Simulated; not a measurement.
## Si: single-point calculation

System: Si (Ibca, 8 atoms in the cell).
Method: DFT PBE, scalar-relativistic, plane waves, PAW, PAW set soft_1, no spin polarisation.

The structure derives from an entry of the Crystallography Open Database. Figures and captions count atoms from 1; the log counts them from 0 in places.

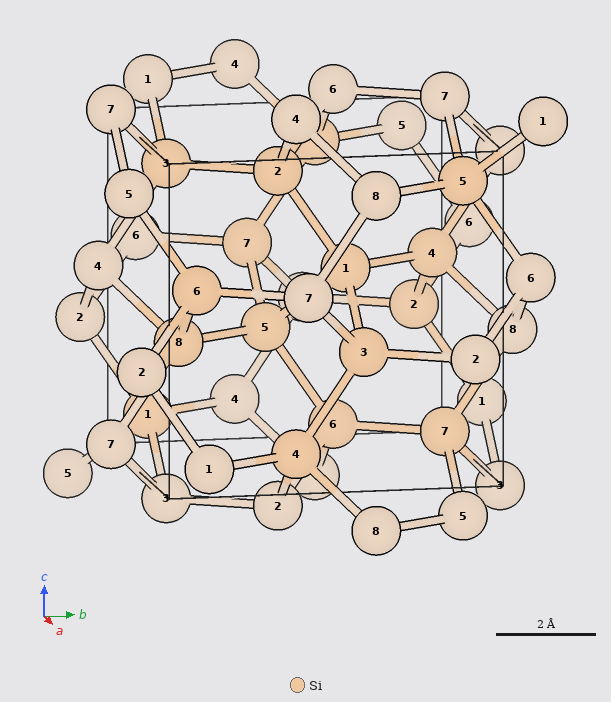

The structure (ball-and-stick view of the cell 2 times as large as that of the calculation, set on its symmetry axes, seen slightly off an axis; neighbours outside the cell are drawn fainter; atoms are numbered from 1 in the order of the input). Near neighbours in the crystal (not all of them lie inside the picture): Si has 4 Si at 2.30 to 2.49 Å.

## Results in brief

| quantity | value |
| --- | --- |
| outcome | converged |
| space group (tolerance 0.01 Å) | Ibca (73) |
| electrons treated | 32 |
| free energy | −5084.6343 eV |
| Fermi energy | 7.424 eV |
| gap on the k-point mesh | none (metallic) |
| pressure | 0.40 GPa |
| largest force (length of the vector) | 0.742 eV/Å |
| hardware | 4 threads of Intel Xeon (Sapphire Rapids), 32 GiB of memory available, shared host |
| wall time | 13 s (CPU time 46 s) |
| peak memory | 0.8 GiB |

## Input file
```yaml
crystal:
  lattice:
    - [-3.4661007407, 3.4661007407, 3.0723516966]
    - [3.4661007407, -3.4661007407, 3.0723516966]
    - [3.4661007407, 3.4661007407, -3.0723516966]
  atoms:
    - { symbol: Si, position: [0.2028545115, 0.2028545115, 0.2028545115] }
    - { symbol: Si, position: [0.5, 0.0, 0.2971454885] }
    - { symbol: Si, position: [0.2971454885, 0.5, 0.0] }
    - { symbol: Si, position: [0.0, 0.2971454885, 0.5] }
    - { symbol: Si, position: [0.7971454885, 0.7971454885, 0.7971454885] }
    - { symbol: Si, position: [0.5, 0.0, 0.7028545115] }
    - { symbol: Si, position: [0.7028545115, 0.5, 0.0] }
    - { symbol: Si, position: [0.0, 0.7028545115, 0.5] }
basis:
  ecutwfc: 420
kpoints:
  mp_grid: { grid: [10, 10, 10] }
hamiltonian:
  xc: pbe
  pseudopotentials: { kind: paw, paw: { folder: soft_1 } }
scf:
  occupations: { method: gaussian, width: 0.15 }
output:
  forces: true
  stress: true
  eigenvalues: true
  write_density: true
  write_potential: true
  elf: true
  volumetric_format: npy
```

Command:
```bash
dft run input.yaml --threads 4 --pin off --max-ram 8192MiB --backend cpu --events-out ev --progress --plain --runs-dir out
```

## Log
```
Engine: dft, x86_64-unknown-linux-gnu
Pseudopotentials: kind: paw
Pseudopotential: Si, paw, valence charge 4, recommended cutoff 420 eV (normal), [file]
Functional definition: PBE
  parameter kappa = 0.804
  parameter beta = 0.06672455060314922
  exchange = pbe_x(kappa = kappa, mu = beta*pi^2/3)
  correlation = pbe_c(beta = beta)
Crystal: 8 atoms, lattice volume = 147.643 Å³
Basis set: ecut = 420 eV, 2887 PW (Γ), exchange–correlation on 80×80×80 points (8 copies of the dense FFT grid, shifted against one another)
Bands: 24, of which v1, the nominal top of the filled ones, is band 16 counted from 1 (15 counted from 0)
Symmetry: 8 space group operations
Space group: Ibca (ITA 73), of the structure as read, at distance tolerance 5.3e-5 Å
k-points: 171 of 1000
Non-local potential: Si, projectors of the file, l = 0: 2, l = 1: 2, l = 2: 1
PAW form: soft (Blöchl's): semilocal exchange-correlation on the pseudo side does not see the compensation charge
PAW one-centre angular grid: Si, 110 points (default); XC on 64 Gauss nodes
Initial density: superposition of atomic densities (chi_scale 0.1, normalization cell)
Initial wavefunctions: pseudopotential atomic-orbital guess
Functional: x = pbe(κ = 0.804, μ = 0.2195149727645171), c = pbe(β = 0.06672455060314922)
SCF iter   1: F=—  HF=-5085.294044 eV  |F-HF|=—  |Δ(HF+E_count)|=         —  Δρ=4.48e-2  dr2=2.83e0  ethr=3.10e-3  ⟨swp⟩=8.0  Hψ=26822  notcnv=0
preconditioner: auto → Kerker (q_TF=auto, 2.115 Å⁻¹)  [metal: Δε(μ)=0.009 eV  Ē_g=7.788 eV  σ=0.150 eV  W_gap=0.04  n_scr=18 (ndim 8)  ℏωp=17.3 eV  f_vac=0.000  D(μ)=0.80/eV (n_scr^D=0)]
SCF iter   2: F=—  HF=-5084.854004 eV  |F-HF|=—  |Δ(HF+E_count)|=   4.40e-1  Δρ=2.66e-2  dr2=1.01e0  ethr=3.10e-3  ⟨swp⟩=1.0  Hψ=5476  notcnv=0  defer=7
SCF iter   3: F=—  HF=-5084.631971 eV  |F-HF|=—  |Δ(HF+E_count)|=   2.22e-1  Δρ=2.50e-3  dr2=9.66e-3  ethr=3.10e-3  ⟨swp⟩=2.9  Hψ=7263  notcnv=0  defer=7
SCF iter   4: F=—  HF=-5084.634335 eV  |F-HF|=—  |Δ(HF+E_count)|=   2.36e-3  Δρ=6.01e-4  dr2=9.14e-4  ethr=3.02e-5  ⟨swp⟩=2.4  Hψ=6699  notcnv=0  defer=144
SCF iter   5: F=—  HF=-5084.634356 eV  |F-HF|=—  |Δ(HF+E_count)|=   2.15e-5  Δρ=1.41e-4  dr2=3.32e-5  ethr=2.86e-6  ⟨swp⟩=2.6  Hψ=6539  notcnv=0  defer=144
SCF iter   6: F=—  HF=-5084.634342 eV  |F-HF|=—  |Δ(HF+E_count)|=   1.42e-5  Δρ=1.45e-5  dr2=3.86e-7  ethr=1.04e-7  ⟨swp⟩=2.0  Hψ=6306  notcnv=0  defer=363
SCF iter   7: F=-5084.634342 eV  HF=-5084.634342 eV  |F-HF|=8.63e-9  |Δ(HF+E_count)|=   1.71e-7  Δρ=3.64e-6  dr2=2.63e-8  ethr=3.13e-10  ⟨swp⟩=16.9  Hψ=34458  notcnv=0
SCF 1 converged in 7 iterations: F = -5084.634342 eV  dr2 = 2.63e-8
  greatest PAW one-centre occupation: 0.632 electrons in one spin orbital (limit 2), on the Si atom at site 7 (counted from 0), in its partial waves of l = 0
```

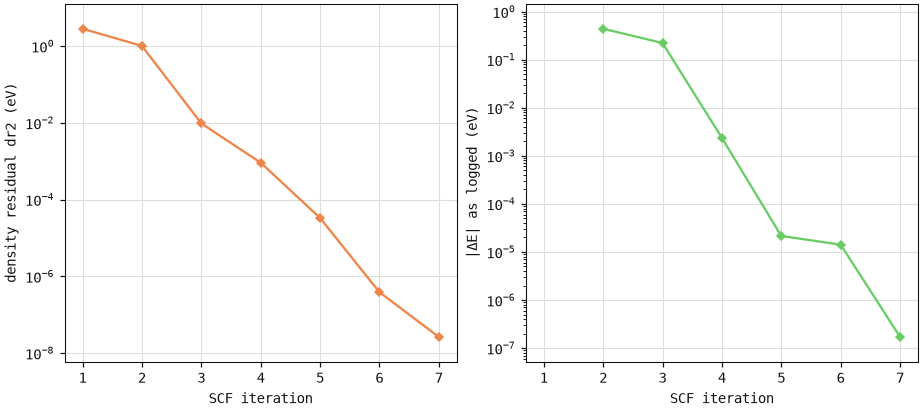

Convergence of the self-consistent field: density residual dr2 and size of the energy change against the SCF iteration. The residual falls at every step.

```
SCF converged after 7 iterations
Free energy (F): -5084.634342 eV
Harris-Foulkes:  -5084.634342 eV  (|F-HF|=8.63e-9)
Internal energy: -5084.619633 eV  (E = F + TS)
E sigma→0 (E₀):  -5084.626988 eV
Entropy (-TS):   -0.014709 eV (-1.839 meV/atom)
Fermi energy:    7.423580 eV
--- Per-component energies (eV) ---
  E_band       = 66.316677
  E_kinetic    = 323.169562
  E_local      = -121.636303  (includes V_loc(G=0)·N_el)
  E_nonlocal   = 180.831786
  E_hartree    = 38.460250
  E_xc         = -450.960144
  E_vxc        = -381.170256  (∫ρ·V_xc dr)
  E_paw        = -4091.509622  (= ΣΔE_a)
  E_vpaw       = -11.799397  (= ΣTr[D̂ρ^β])
  E_aug_tail   = 0.000304  (compensation charges beyond the density's cutoff)
  E_ewald      = -962.975466
  E_smearing   = -0.014709  (= −TS)
  E_closure    = 0.000000  (closes the sum)
  Σ components = -5084.634342   (vs F -5084.634342, Δ=0.00e0)
--- Forces (eV/Å), atoms counted from 1 ---
  atom   1  Si    -0.09012127     0.61261637    -0.40818903
  atom   2  Si     0.09012127    -0.61261637    -0.40818903
  atom   3  Si    -0.09012127    -0.61261637     0.40818903
  atom   4  Si     0.09012127     0.61261637     0.40818903
  atom   5  Si     0.09012127    -0.61261637     0.40818903
  atom   6  Si    -0.09012127     0.61261637     0.40818903
  atom   7  Si     0.09012127     0.61261637    -0.40818903
  atom   8  Si    -0.09012127    -0.61261637    -0.40818903
  max |Σ_I F_I| component: 2.22e-16 eV/Å
--- Stress (GPa, compression-positive) ---
       -5.029709       0.000000       0.000000
        0.000000      -4.072921       0.000000
        0.000000       0.000000      10.317256
  P = ⅓ Tr σ = 0.4049 GPa (4.049 kbar)
--- Band table (eV; the first three rows and the last of 171) ---
  k-point 0: bands = ["-5.2195", "-1.1772", "-0.9241", "-0.3233", "-0.0502", "0.8540", "0.8543", "1.3138", "2.4494", "2.6970", "3.1854", "3.5122", "3.6283", "5.4407", "5.5584", "7.5715", "8.2160", "8.3244", "10.6949", "10.8654", "10.8667", "11.7043", "12.2568", "12.6585"]
  k-point 1: bands = ["-5.1643", "-1.4838", "-0.8329", "-0.3715", "-0.2029", "0.7986", "0.9602", "1.5191", "2.3649", "2.8289", "3.4864", "3.6521", "3.8193", "5.1810", "5.2877", "7.5192", "8.5949", "8.6746", "10.2408", "10.3734", "10.8288", "11.4523", "12.2104", "12.3911"]
  k-point 2: bands = ["-4.9993", "-2.0500", "-0.8809", "-0.4857", "-0.3299", "0.6302", "1.1737", "1.9803", "2.2629", "3.2072", "3.9381", "4.1979", "4.3059", "4.7051", "4.7730", "7.4438", "9.0646", "9.2946", "9.4568", "9.7501", "10.4351", "11.2996", "11.3105", "12.0256"]
  k-point 170: bands = ["-3.1647", "-3.0955", "-2.1584", "-1.6428", "-1.4585", "-1.0520", "2.3162", "3.5655", "3.9786", "3.9801", "4.8344", "4.8492", "4.9532", "6.8789", "7.1145", "7.4078", "8.0076", "9.2812", "9.7820", "9.9221", "9.9771", "10.0623", "10.1931", "10.5328"]
```

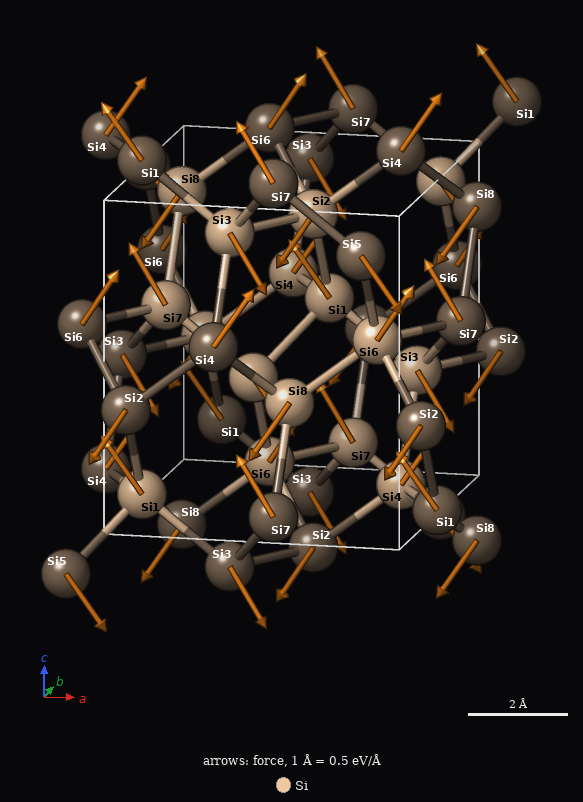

Forces on the atoms as orange arrows (ball-and-stick view of the cell 2 times as large as that of the calculation, set on its symmetry axes, seen slightly off an axis; neighbours outside the cell are drawn fainter; atoms are numbered from 1 in the order of the input). The largest act on all 8 Si atoms (0.74 eV/Å). The geometry is not a stationary point of this energy.

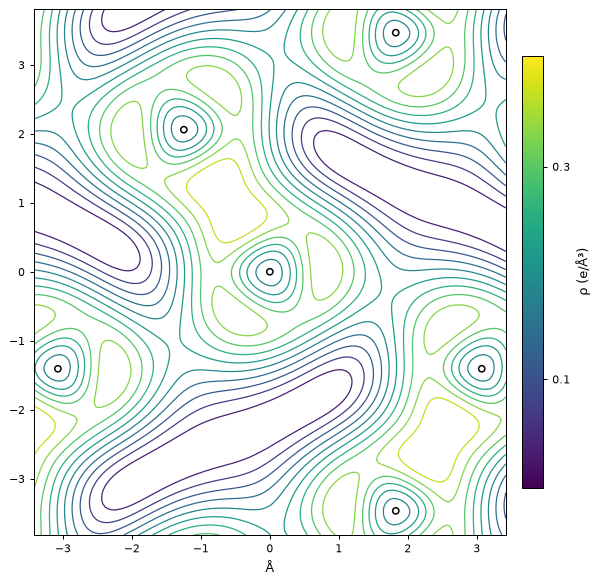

Valence pseudo-density on the (001) plane of the conventional cell. Circles mark the nuclei in the plane (Si). The section cuts through Si sites. Si–Si (2.41 Å): ρ is about 0.52 e/Å³ halfway, a local maximum along the line. Away from the nuclei the density in this plane falls to 0.06 e/Å³ at its lowest. Core electrons are frozen (PAW), so the fields are smoothed inside the atomic spheres.

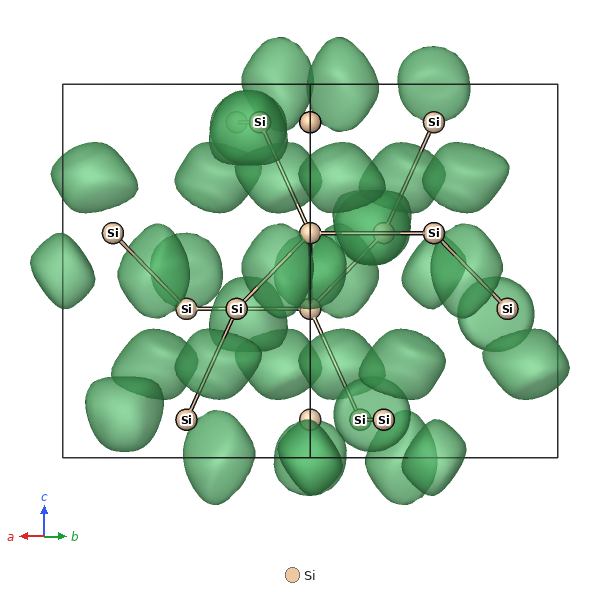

Isosurface of the electron localisation function at 0.75 (green), seen along [110]. Only the valence region is drawn (cores and ρ < 0.01 e/Å³ removed). Sticks mark near contacts. The outline is the cell set on symmetry axes. Si–Si (2.35 Å): the ELF peaks at about 0.95 between the atoms, as expected for localised, shared-pair bonding.
